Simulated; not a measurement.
Run report: Al, geometry relaxation (part 1 of 2)

The run: geometry relaxation of Al (slab, 12 atoms in the cell). Method and program: DFT PBE, scalar-relativistic, plane waves, PAW, no spin polarisation.

The structure derives from an entry of the Crystallography Open Database. The input holds or restrains some coordinates. It belongs to a series of runs on one base structure; here: clean slab, lower half held. Figures and captions count atoms from 1; the log counts them from 0 in places.

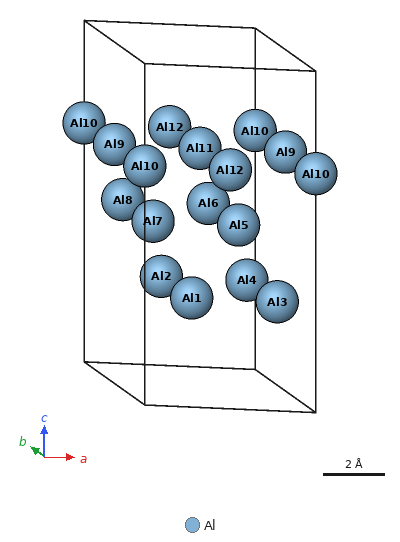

The starting structure (spheres-only view of the cell of the calculation, with the vacuum cut short, seen slightly off an axis; atoms are numbered from 1 in the order of the input). An atom can appear more than once, as a periodic image.

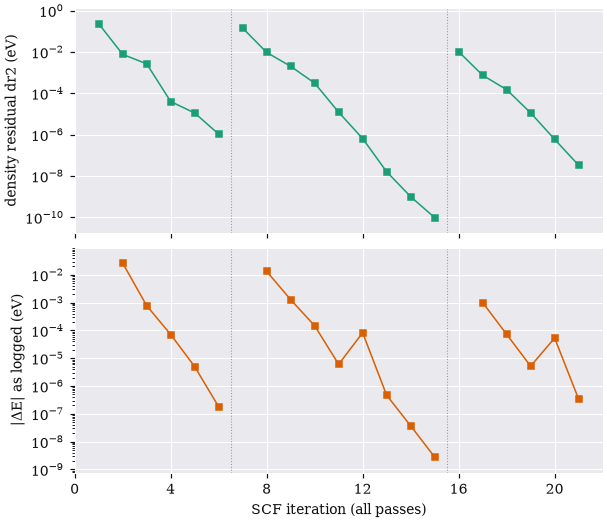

Convergence of the self-consistent field: density residual dr2 and size of the energy change against the SCF iteration. The dotted lines part the SCF passes of the relaxation: geometry steps, rejected trials and re-solves on a re-selected basis. The passes take 6, 9 and 6 iterations.

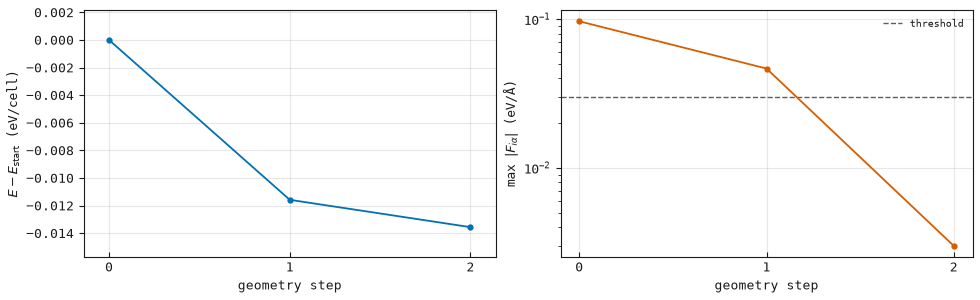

Progress of the restrained relaxation, step by step (the first geometry is step 0 here and step 1 in the log).

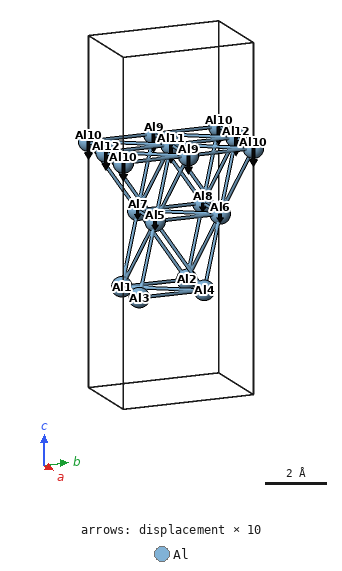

The starting structure with the displacements as black arrows, magnified 10 times (ball-and-stick view of the cell of the calculation, with the vacuum cut short, seen slightly off an axis). The largest moves, 0.064 Å, are those of Al9, Al10, Al11 and Al12. The cell doesn't change. Among the contacts that change: Al1–Al5 2.857 → 2.831 Å. Over 2 geometry steps the energy falls by 13.6 meV per cell of the calculation. The largest force component goes from 0.097 to 0.003 eV/Å. (Atoms are counted from 1 in the order of the input.)

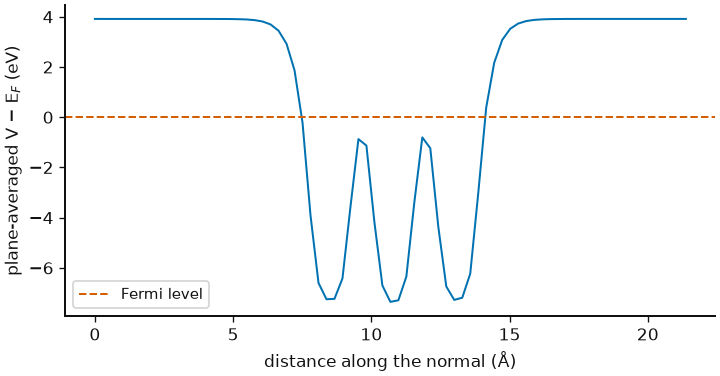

Plane average of the electrostatic potential energy of an electron across the cell, from the Fermi level. The vacuum level lies 3.92 eV above the Fermi level.

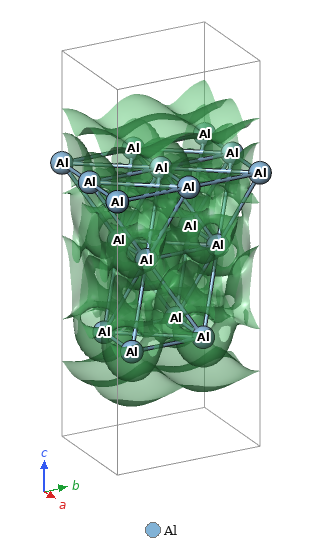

Isosurface of the electron localisation function at 0.55 (green), seen slightly off an axis. Only the valence region is drawn (cores and ρ < 0.01 e/Å³ removed). Sticks mark near contacts. The ELF exceeds this value in sheets that run through the cell in two directions, counted in one cell of 12 atoms.  Values along some short contacts: Al–Al (2.83 Å): the ELF peaks at about 0.65 between the atoms. The fields are those of the smooth PAW valence density.

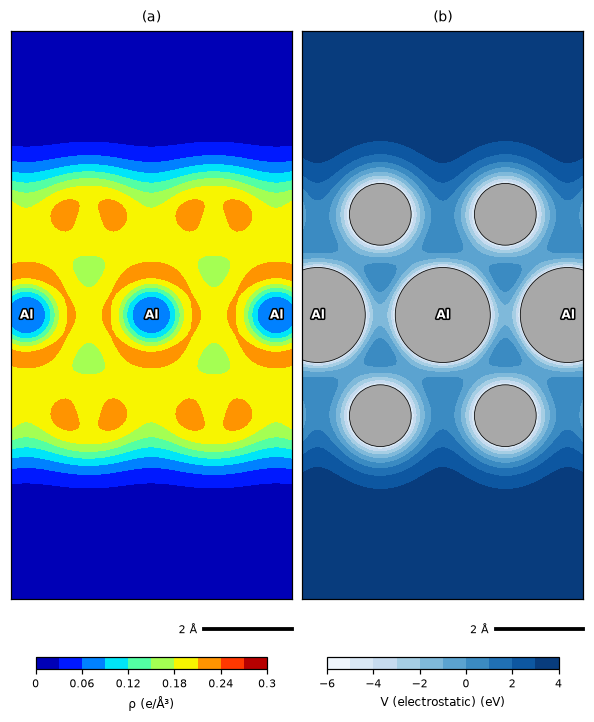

(a) valence pseudo-density; (b) electrostatic potential (local pseudopotential plus Hartree) felt by an electron on the (100) plane of the calculation cell, a cut from vacuum to vacuum. Grey discs, where drawn, cover atomic cores. The section cuts through Al sites. Al–Al (2.86 Å): ρ at the midpoint is about 0.2 e/Å³. The density dies away to nearly zero in the vacuum.

The input and output of the run follow.

### The input
```yaml
crystal:
  lattice:
    - [5.714302768, 0.0, 0.0]
    - [-2.857151384, 4.948731362, 0.0]
    - [0.0, 0.0, 21.6657086725]
  atoms:
    - { symbol: Al, position: [0.3333333333, 0.1666666667, 0.392325039] }
    - { symbol: Al, position: [0.3333333333, 0.6666666667, 0.392325039] }
    - { symbol: Al, position: [0.8333333333, 0.1666666667, 0.392325039] }
    - { symbol: Al, position: [0.8333333333, 0.6666666667, 0.392325039] }
    - { symbol: Al, position: [0.6666666667, 0.3333333333, 0.5] }
    - { symbol: Al, position: [0.6666666667, 0.8333333333, 0.5] }
    - { symbol: Al, position: [0.1666666667, 0.3333333333, 0.5] }
    - { symbol: Al, position: [0.1666666667, 0.8333333333, 0.5] }
    - { symbol: Al, position: [0.0, 0.5, 0.607674961] }
    - { symbol: Al, position: [0.0, 0.0, 0.607674961] }
    - { symbol: Al, position: [0.5, 0.5, 0.607674961] }
    - { symbol: Al, position: [0.5, 0.0, 0.607674961] }
basis:
  ecutwfc: 420
kpoints:
  mp_grid: { grid: [6, 6, 1] }
hamiltonian:
  xc: pbe
scf:
  occupations: { method: gaussian, width: 0.1 }
output:
  forces: true
  eigenvalues: true
  write_density: true
  write_potential: true
  elf: true
  volumetric_format: npy
relax:
  adjacent_minimum: "off"
  f_tol: 0.03
  max_steps: 70
  constraints: [{ sites: [0, 1, 2, 3] }]
efield:
  axis: 3
  dipole_correction: true
  ramp_width: 0.04
```

Command:
```bash
dft run input.yaml --threads 4 --pin off --max-ram 10240MiB --backend cpu --events-out ev --progress --plain --runs-dir out
```

### Log
```
Engine: dft, aarch64-unknown-linux-gnu
Pseudopotentials: kind: paw
Pseudopotential: Al, paw, valence charge 3, recommended cutoff 420 eV (normal), Al.paw
Functional definition: PBE
  parameter kappa = 0.804
  parameter beta = 0.06672455060314922
  exchange = pbe_x(kappa = kappa, mu = beta*pi^2/3)
  correlation = pbe_c(beta = beta)
Crystal: 12 atoms, lattice volume = 612.675 Å³
Basis set: ecut = 420 eV, 12037 PW (Γ), exchange–correlation on 80×80×300 points (8 copies of the dense FFT grid, shifted against one another)
Bands: 30, of which v1, the nominal top of the filled ones, is band 18 counted from 1 (17 counted from 0)
Symmetry: 24 space group operations
k-points: 7 of 36 (time reversal used)
Non-local potential: Al, projectors of the file, l = 0: 2, l = 1: 2, l = 2: 1
PAW form: soft (Blöchl's): semilocal exchange-correlation on the pseudo side does not see the compensation charge
PAW one-centre angular grid: Al, 110 points (default); XC on 64 Gauss nodes
Initial density: superposition of atomic densities (neutral atoms: chi_scale 0, normalization atom), corrected by the library's trained network
Initial wavefunctions: pseudopotential atomic-orbital guess
Functional: x = pbe(κ = 0.804, μ = 0.2195149727645171), c = pbe(β = 0.06672455060314922)
SCF iter   1: F=—  HF=-6447.214285 eV  |F-HF|=—  |Δ(HF+E_count)|=         —  Δρ=1.82e-3  dr2=2.31e-1  ethr=1.77e-3  p=0.000 e·Å  D=1.49e-14 V/Å  ΔV_dip=-0.00 eV  dr2_dipole=1.27e-6  V_vac-E_F(+/−)=4.03/4.03 eV  ⟨swp⟩=11.7  Hψ=1374  notcnv=0
efield: sawtooth ramp at fractional position 0.9800 (placed from the atoms, in the widest stretch of the axis that holds none; the zero of the levels goes with the place), width 0.0400; the density the first Hamiltonian is built on has a dipole p = 0.000 e·Å; the dipole correction subtracts the counter field D = 1.49e-14 V/Å, which shifts the + side's vacuum level by -0.00 eV against the − side's; the planar-averaged density in the ramp window peaks in size at 7.5e-6 e/Å³
preconditioner: auto → LDOS  [metal: Δε(μ)=0.059 eV  Ē_g=6.098 eV  σ=0.100 eV  W_gap=0.32  n_scr=52 (ndim 8)  ℏωp=9.0 eV  f_vac=0.546  D(μ)=6.92/eV (n_scr^D=38)  β→1.0]
SCF iter   2: F=—  HF=-6447.187958 eV  |F-HF|=—  |Δ(HF+E_count)|=   2.63e-2  Δρ=7.95e-4  dr2=7.59e-3  ethr=6.41e-4  p=0.000 e·Å  D=7.78e-5 V/Å  ΔV_dip=-0.00 eV  dr2_dipole=4.09e-7  V_vac-E_F(+/−)=3.90/3.90 eV  ⟨swp⟩=2.0  Hψ=292  notcnv=0  defer=8
SCF iter   3: F=—  HF=-6447.188735 eV  |F-HF|=—  |Δ(HF+E_count)|=   7.77e-4  Δρ=2.55e-4  dr2=2.66e-3  ethr=2.11e-5  p=-0.000 e·Å  D=-1.20e-5 V/Å  ΔV_dip=0.00 eV  dr2_dipole=1.14e-6  V_vac-E_F(+/−)=3.91/3.91 eV  ⟨swp⟩=2.1  Hψ=310  notcnv=0  defer=8
SCF iter   4: F=—  HF=-6447.188664 eV  |F-HF|=—  |Δ(HF+E_count)|=   7.13e-5  Δρ=4.55e-5  dr2=3.98e-5  ethr=7.40e-6  p=0.000 e·Å  D=2.70e-6 V/Å  ΔV_dip=-0.00 eV  dr2_dipole=2.63e-8  V_vac-E_F(+/−)=3.89/3.89 eV  ⟨swp⟩=2.0  Hψ=249  notcnv=0  defer=8
iter 5 did not close the SCF: its close was put off for the readings that it lacked (scf_convergence_deferred on its scf_iter line)
SCF iter   5: F=-6447.188650 eV  HF=-6447.188659 eV  |F-HF|=8.88e-6  |Δ(HF+E_count)|=   5.00e-6  Δρ=1.43e-5  dr2=1.11e-5  ethr=1.11e-7  p=0.000 e·Å  D=6.48e-6 V/Å  ΔV_dip=-0.00 eV  dr2_dipole=3.76e-8  V_vac-E_F(+/−)=3.90/3.90 eV  ⟨swp⟩=3.3  Hψ=408  notcnv=0  defer=11
SCF iter   6: F=-6447.188658 eV  HF=-6447.188658 eV  |F-HF|=5.63e-7  |Δ(HF+E_count)|=   1.79e-7  Δρ=4.87e-6  dr2=1.06e-6  ethr=3.08e-8  p=-0.000 e·Å  D=-3.78e-6 V/Å  ΔV_dip=0.00 eV  dr2_dipole=1.45e-9  V_vac-E_F(+/−)=3.89/3.89 eV  ⟨swp⟩=30.3  Hψ=2250  notcnv=0
SCF 1 converged in 6 iterations: F = -6447.188658 eV  dr2 = 1.06e-6
  greatest PAW one-centre occupation: 0.464 electrons in one spin orbital (limit 2), on the Al atom at site 11 (counted from 0), in its partial waves of l = 0
relax step   1: F+E_penalty+E_count = -6447.18865791 eV  Δ(F+E_penalty+E_count) = +0.000e0 eV  max|allowed force component| = 9.699e-2 eV/Å  Δτ_max = 0.0000 Å  (6 SCF iters, dr2 threshold 2.25e-5 eV, accepted)
Initial density: handed on by an earlier stage of this run
Initial wavefunctions: those handed on with the density
iter 1 solved again at ethr=4.09e-4 eV; its pass at ethr=3.10e-3 eV (dr2=1.47e-1 eV) is discarded
```

Run time: a run of the PBE relaxation behind this (12 atoms in its input) took 9.5 s on 4 threads of Arm Neoverse V2, with a peak memory of 0.81 GiB. The host was shared with other jobs. The program was a development build.
